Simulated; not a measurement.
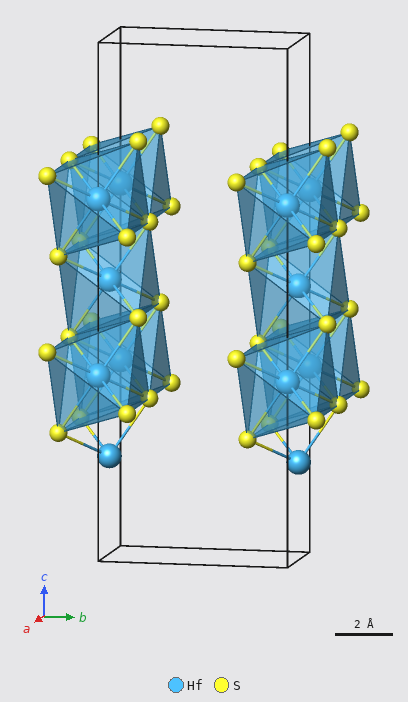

The structure (polyhedral view of the cell of the calculation, with the vacuum cut short, seen slightly off an axis; polyhedra are completed across the faces of the cell). An atom can appear more than once, as a periodic image.

**Run report: HfS$_{2}$, single-point calculation**

- system: HfS$_{2}$ (slab, 12 atoms in the cell)
- method: DFT PBE, scalar-relativistic, plane waves, PAW

The structure derives from a Materials Project entry. The run did not end well. It belongs to a series of runs on one base structure; here: spin: collinear.

Input file:
```yaml
crystal:
  lattice:
    - [3.6514120954, 0.0, 0.0]
    - [0.0, 6.8573391148, 0.0]
    - [0.0, 0.0, 26.5947906591]
  atoms:
    - { symbol: Hf, position: [0.5, 0.0, 0.282010116], spin: 1.0 }
    - { symbol: S, position: [0.0, 0.7890125697, 0.3216446404], spin: 1.0 }
    - { symbol: S, position: [0.5, 0.2109874303, 0.3612791648] }
    - { symbol: Hf, position: [0.0, 0.0, 0.4009136891] }
    - { symbol: S, position: [0.5, 0.7890125697, 0.4405482135] }
    - { symbol: S, position: [0.0, 0.2109874303, 0.4801827378] }
    - { symbol: Hf, position: [0.5, 0.0, 0.5198172622] }
    - { symbol: S, position: [0.0, 0.7890125697, 0.5594517865] }
    - { symbol: S, position: [0.5, 0.2109874303, 0.5990863109] }
    - { symbol: Hf, position: [0.0, 0.0, 0.6387208352] }
    - { symbol: S, position: [0.5, 0.7890125697, 0.6783553596], spin: 1.0 }
    - { symbol: S, position: [0.0, 0.2109874303, 0.717989884], spin: 1.0 }
basis:
  ecutwfc: 420
kpoints:
  mp_grid: { grid: [7, 4, 1] }
hamiltonian:
  xc: pbe
scf:
  occupations: { method: gaussian, width: 0.05 }
output:
  forces: true
  stress: true
  eigenvalues: true
  populations: true
  write_density: true
  write_potential: true
  elf: true
  volumetric_format: npy
magnetization:
  spin_polarized: true
efield:
  axis: 3
  dipole_correction: true
  ramp_width: 0.04
```

Launched with:
```bash
dft run input.yaml --threads 1 --pin off --max-ram 2560MiB --backend cpu --events-out ev --progress --plain --runs-dir out
```

The program's output:
```
Engine: dft, x86_64-unknown-linux-gnu
Pseudopotentials: kind: paw
Pseudopotential: Hf, paw, valence charge 26, recommended cutoff 420 eV (normal), Hf.paw
Pseudopotential: S, paw, valence charge 6, recommended cutoff 420 eV (normal), S.paw
Functional definition: PBE
  parameter kappa = 0.804
  parameter beta = 0.06672455060314922
  exchange = pbe_x(kappa = kappa, mu = beta*pi^2/3)
  correlation = pbe_c(beta = beta)
Crystal: 12 atoms, lattice volume = 665.906 Å³
Basis set: ecut = 420 eV, 12979 PW (Γ), exchange–correlation on 50×96×360 points (8 copies of the dense FFT grid, shifted against one another)
Bands: 94, of which v1, the nominal top of the filled ones, is band 76 counted from 1 (75 counted from 0)
Symmetry: 2 space group operations
k-points: 12 of 28 (time reversal used)
Non-local potential: Hf, projectors of the file, l = 0: 3, l = 1: 2, l = 2: 2, l = 3: 3
Non-local potential: S, projectors of the file, l = 0: 2, l = 1: 2, l = 2: 2
PAW form: soft (Blöchl's): semilocal exchange-correlation on the pseudo side does not see the compensation charge
PAW one-centre angular grid: Hf, 590 points (default); XC on 64 Gauss nodes
PAW one-centre angular grid: S, 110 points (default); XC on 64 Gauss nodes
Initial density: superposition of atomic densities (neutral atoms: chi_scale 0, normalization atom)
Starting moments: Σ|m| = 4 μB on 4 of 12 sites
Initial wavefunctions: pseudopotential atomic-orbital guess
Functional: x = pbe(κ = 0.804, μ = 0.2195149727645171), c = pbe(β = 0.06672455060314922)
SCF iter   1: F=—  HF=-70116.163029 eV  |F-HF|=—  |Δ(HF+E_count)|=         —  Δρ=2.03e-2 (↑1.87e-2 ↓2.03e-2)  dr2=7.29e1  dr2_m=5.15e-1  M=0.306 μB ∫|m|=0.587 μB  β_m=0.32  ethr=3.10e-3  p=-0.000 e·Å  D=-3.54e-9 V/Å  ΔV_dip=0.00 eV  dr2_dipole=4.85e1  V_vac-E_F(+/−)=5.34/5.34 eV  ⟨swp⟩=6.6  Hψ=8570  notcnv=0  defer=10
Mixer restart at iter 1: flushing history
efield: sawtooth ramp at fractional position 0.9800 (placed from the atoms, in the widest stretch of the axis that holds none; the zero of the levels goes with the place), width 0.0400; the density the first Hamiltonian is built on has a dipole p = -0.000 e·Å; the dipole correction subtracts the counter field D = -3.54e-9 V/Å, which shifts the + side's vacuum level by +0.00 eV against the − side's; the planar-averaged density in the ramp window peaks in size at 7.6e-9 e/Å³
preconditioner: auto → LDOS  [metal: Δε(μ)=0.026 eV  Ē_g=11.208 eV  σ=0.050 eV  W_gap=0.28  n_scr=120 (ndim 8)  ℏωp=15.8 eV  f_vac=0.518  D(μ)=3.50/eV (n_scr^D=14)]
spin=Collinear: LDOS preconditioning applied to the charge; magnetization (m = ρ↑ − ρ↓) channel mixes plain (no charge-response kernel on spin).
SCF iter   2: F=—  HF=-70113.585458 eV  |F-HF|=—  |Δ(HF+E_count)|=    2.58e0  Δρ=1.17e-2 (↑1.08e-2 ↓1.17e-2)  dr2=5.75e0  dr2_m=1.88e-1  M=1.580 μB ∫|m|=1.733 μB  β_m=0.30  ethr=3.10e-3  p=-0.551 e·Å  D=-1.50e-1 V/Å  ΔV_dip=3.98 eV  dr2_dipole=6.42e-1  V_vac-E_F(+/−)=6.69/2.71 eV  ⟨swp⟩=3.4  Hψ=4653  notcnv=0  defer=269
density mixer auto → msr1: a metal under ldos (density of states about μ 0.75 of a free-electron gas's, 120 screened modes)
SCF iter   3: F=—  HF=-70113.193540 eV  |F-HF|=—  |Δ(HF+E_count)|=   3.92e-1  Δρ=7.78e-3 (↑7.14e-3 ↓7.78e-3)  dr2=1.97e0  dr2_m=1.01e-1  M=1.868 μB ∫|m|=2.000 μB  β_m=0.46  ethr=3.10e-3  p=-0.500 e·Å  D=-1.36e-1 V/Å  ΔV_dip=3.62 eV  dr2_dipole=4.86e-1  V_vac-E_F(+/−)=6.76/3.15 eV  ⟨swp⟩=2.7  Hψ=2733  notcnv=0  defer=271
SCF iter   4: F=—  HF=-70113.235236 eV  |F-HF|=—  |Δ(HF+E_count)|=   4.17e-2  Δρ=3.73e-3 (↑3.33e-3 ↓3.73e-3)  dr2=3.20e-1  dr2_m=3.66e-2  M=2.298 μB ∫|m|=2.412 μB  β_m=0.55  ethr=1.29e-3  p=-0.419 e·Å  D=-1.14e-1 V/Å  ΔV_dip=3.03 eV  dr2_dipole=6.98e-2  V_vac-E_F(+/−)=6.87/3.84 eV  ⟨swp⟩=3.0  Hψ=2977  notcnv=0  defer=278
SCF iter   5: F=—  HF=-70113.300671 eV  |F-HF|=—  |Δ(HF+E_count)|=   6.54e-2  Δρ=1.66e-3 (↑1.48e-3 ↓1.66e-3)  dr2=9.54e-2  dr2_m=7.68e-3  M=2.418 μB ∫|m|=2.557 μB  β_m=0.65  ethr=2.11e-4  p=-0.408 e·Å  D=-1.11e-1 V/Å  ΔV_dip=2.95 eV  dr2_dipole=4.52e-3  V_vac-E_F(+/−)=6.83/3.89 eV  ⟨swp⟩=2.2  Hψ=3248  notcnv=0  defer=268
SCF iter   6: F=—  HF=-70113.346126 eV  |F-HF|=—  |Δ(HF+E_count)|=   4.55e-2  Δρ=1.47e-3 (↑1.47e-3 ↓1.44e-3)  dr2=4.30e-2  dr2_m=9.20e-3  M=2.762 μB ∫|m|=2.893 μB  β_m=0.66  ethr=6.28e-5  p=-0.422 e·Å  D=-1.15e-1 V/Å  ΔV_dip=3.05 eV  dr2_dipole=1.32e-2  V_vac-E_F(+/−)=6.80/3.75 eV  ⟨swp⟩=2.3  Hψ=3458  notcnv=0  defer=268
SCF iter   7: F=—  HF=-70113.378278 eV  |F-HF|=—  |Δ(HF+E_count)|=   3.22e-2  Δρ=1.89e-3 (↑1.89e-3 ↓1.32e-3)  dr2=1.76e-2  dr2_m=1.33e-2  M=3.087 μB ∫|m|=3.200 μB  β_m=0.83  ethr=2.83e-5  p=-0.436 e·Å  D=-1.18e-1 V/Å  ΔV_dip=3.15 eV  dr2_dipole=1.59e-5  V_vac-E_F(+/−)=6.81/3.66 eV  ⟨swp⟩=2.2  Hψ=4216  notcnv=0  defer=276
SCF iter   8: F=—  HF=-70113.417582 eV  |F-HF|=—  |Δ(HF+E_count)|=   3.93e-2  Δρ=1.24e-3 (↑1.24e-3 ↓1.11e-3)  dr2=1.54e-2  dr2_m=7.25e-3  M=3.340 μB ∫|m|=3.447 μB  β_m=0.92  ethr=1.16e-5  p=-0.441 e·Å  D=-1.20e-1 V/Å  ΔV_dip=3.18 eV  dr2_dipole=2.30e-3  V_vac-E_F(+/−)=6.79/3.61 eV  ⟨swp⟩=2.6  Hψ=4352  notcnv=0  defer=274
SCF iter   9: F=—  HF=-70113.426738 eV  |F-HF|=—  |Δ(HF+E_count)|=   9.16e-3  Δρ=8.10e-4 (↑5.97e-4 ↓8.10e-4)  dr2=6.61e-2  dr2_m=2.00e-3  M=3.532 μB ∫|m|=3.647 μB  β_m=0.85  ethr=1.01e-5  p=-0.471 e·Å  D=-1.28e-1 V/Å  ΔV_dip=3.41 eV  dr2_dipole=4.57e-2  V_vac-E_F(+/−)=6.83/3.43 eV  ⟨swp⟩=3.5  Hψ=4730  notcnv=0  defer=283  recentre
SCF iter  10: F=—  HF=-70113.431104 eV  |F-HF|=—  |Δ(HF+E_count)|=   4.37e-3  Δρ=7.91e-4 (↑7.91e-4 ↓5.59e-4)  dr2=1.11e-2  dr2_m=2.24e-3  M=3.424 μB ∫|m|=3.535 μB  β_m=0.80  ethr=1.01e-5  p=-0.456 e·Å  D=-1.24e-1 V/Å  ΔV_dip=3.29 eV  dr2_dipole=2.36e-3  V_vac-E_F(+/−)=6.80/3.51 eV  ⟨swp⟩=3.3  Hψ=4440  notcnv=0  defer=283
SCF iter  11: F=—  HF=-70113.432960 eV  |F-HF|=—  |Δ(HF+E_count)|=   1.86e-3  Δρ=5.75e-4 (↑5.75e-4 ↓3.36e-4)  dr2=4.26e-3  dr2_m=9.88e-4  M=3.422 μB ∫|m|=3.539 μB  β_m=0.61  ethr=7.29e-6  p=-0.461 e·Å  D=-1.25e-1 V/Å  ΔV_dip=3.33 eV  dr2_dipole=9.21e-4  V_vac-E_F(+/−)=6.79/3.46 eV  ⟨swp⟩=2.0  Hψ=3593  notcnv=0  defer=283
SCF iter  12: F=—  HF=-70113.433932 eV  |F-HF|=—  |Δ(HF+E_count)|=   9.72e-4  Δρ=3.12e-4 (↑3.12e-4 ↓1.15e-4)  dr2=1.89e-3  dr2_m=1.44e-4  M=3.427 μB ∫|m|=3.552 μB  β_m=0.57  ethr=2.80e-6  p=-0.467 e·Å  D=-1.27e-1 V/Å  ΔV_dip=3.38 eV  dr2_dipole=7.94e-4  V_vac-E_F(+/−)=6.79/3.41 eV  ⟨swp⟩=2.3  Hψ=4205  notcnv=0  defer=283
SCF iter  13: F=—  HF=-70113.434176 eV  |F-HF|=—  |Δ(HF+E_count)|=   2.44e-4  Δρ=1.86e-4 (↑1.86e-4 ↓7.54e-5)  dr2=5.58e-4  dr2_m=5.87e-5  M=3.405 μB ∫|m|=3.529 μB  β_m=0.63  ethr=1.25e-6  p=-0.465 e·Å  D=-1.26e-1 V/Å  ΔV_dip=3.36 eV  dr2_dipole=6.09e-5  V_vac-E_F(+/−)=6.79/3.43 eV  ⟨swp⟩=2.0  Hψ=3527  notcnv=0  defer=283
SCF iter  14: F=—  HF=-70113.434131 eV  |F-HF|=—  |Δ(HF+E_count)|=   4.51e-5  Δρ=8.84e-5 (↑7.79e-5 ↓8.84e-5)  dr2=2.48e-4  dr2_m=3.21e-5  M=3.416 μB ∫|m|=3.539 μB  β_m=0.81  ethr=3.67e-7  p=-0.465 e·Å  D=-1.26e-1 V/Å  ΔV_dip=3.36 eV  dr2_dipole=1.58e-4  V_vac-E_F(+/−)=6.79/3.43 eV  ⟨swp⟩=2.0  Hψ=3965  notcnv=0  defer=283
SCF iter  15: F=—  HF=-70113.434249 eV  |F-HF|=—  |Δ(HF+E_count)|=   1.19e-4  Δρ=2.30e-5 (↑2.30e-5 ↓2.10e-5)  dr2=2.25e-5  dr2_m=5.12e-7  M=3.407 μB ∫|m|=3.530 μB  β_m=0.73  ethr=1.63e-7  p=-0.464 e·Å  D=-1.26e-1 V/Å  ΔV_dip=3.35 eV  dr2_dipole=4.50e-7  V_vac-E_F(+/−)=6.79/3.43 eV  ⟨swp⟩=2.5  Hψ=3964  notcnv=0  defer=283
SCF iter  16: F=—  HF=-70113.434249 eV  |F-HF|=—  |Δ(HF+E_count)|=   5.42e-7  Δρ=1.08e-5 (↑1.08e-5 ↓9.60e-6)  dr2=7.96e-6  dr2_m=1.39e-7  M=3.407 μB ∫|m|=3.529 μB  β_m=0.70  ethr=1.48e-8  p=-0.464 e·Å  D=-1.26e-1 V/Å  ΔV_dip=3.35 eV  dr2_dipole=2.35e-6  V_vac-E_F(+/−)=6.79/3.43 eV  ⟨swp⟩=2.2  Hψ=3995  notcnv=0  defer=283
SCF iter  17: F=—  HF=-70113.434250 eV  |F-HF|=—  |Δ(HF+E_count)|=   1.25e-6  Δρ=4.88e-6 (↑4.44e-6 ↓4.88e-6)  dr2=2.55e-6  dr2_m=4.02e-8  M=3.407 μB ∫|m|=3.530 μB  β_m=0.81  ethr=5.23e-9  p=-0.464 e·Å  D=-1.26e-1 V/Å  ΔV_dip=3.35 eV  dr2_dipole=1.01e-6  V_vac-E_F(+/−)=6.79/3.43 eV  ⟨swp⟩=2.1  Hψ=2959  notcnv=0  defer=283
SCF iter  18: F=—  HF=-70113.434251 eV  |F-HF|=—  |Δ(HF+E_count)|=   6.25e-7  Δρ=2.56e-6 (↑2.54e-6 ↓2.56e-6)  dr2=4.73e-7  dr2_m=4.68e-9  M=3.407 μB ∫|m|=3.530 μB  β_m=0.67  ethr=1.67e-9  p=-0.464 e·Å  D=-1.26e-1 V/Å  ΔV_dip=3.35 eV  dr2_dipole=1.09e-7  V_vac-E_F(+/−)=6.79/3.43 eV  ⟨swp⟩=2.0  Hψ=3433  notcnv=0  defer=283
SCF iter  19: F=—  HF=-70113.434251 eV  |F-HF|=—  |Δ(HF+E_count)|=   2.19e-8  Δρ=1.10e-6 (↑1.10e-6 ↓1.03e-6)  dr2=1.09e-7  dr2_m=1.46e-9  M=3.407 μB ∫|m|=3.530 μB  β_m=0.63  ethr=3.11e-10  p=-0.464 e·Å  D=-1.26e-1 V/Å  ΔV_dip=3.35 eV  dr2_dipole=2.46e-8  V_vac-E_F(+/−)=6.79/3.43 eV  ⟨swp⟩=2.0  Hψ=4036  notcnv=0  defer=283
SCF iter  20: F=—  HF=-70113.434251 eV  |F-HF|=—  |Δ(HF+E_count)|=   2.09e-8  Δρ=8.77e-7 (↑8.77e-7 ↓8.55e-7)  dr2=1.28e-7  dr2_m=2.03e-9  M=3.407 μB ∫|m|=3.530 μB  β_m=0.67  ethr=7.15e-11  p=-0.464 e·Å  D=-1.26e-1 V/Å  ΔV_dip=3.35 eV  dr2_dipole=9.03e-8  V_vac-E_F(+/−)=6.79/3.43 eV  ⟨swp⟩=2.0  Hψ=3237  notcnv=0  defer=283
```

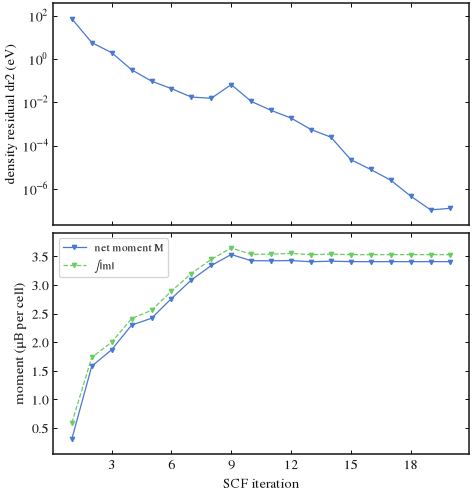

Convergence of the self-consistent field: density residual dr2 and magnetic moment against the SCF iteration. The run ended after 20 iterations. The net moment goes from 0.3 to 3.4 μB per cell.

What the run reported:

```csv
quantity,value
outcome,stopped at the time limit
hardware,"1 thread of Oxide Virtual Turin-like (Zen 5), 32 GiB of memory available, shared host"
wall time,5 min
peak memory,1.6 GiB
```

What went wrong:

The run was cut off by its time limit, so the output is incomplete.
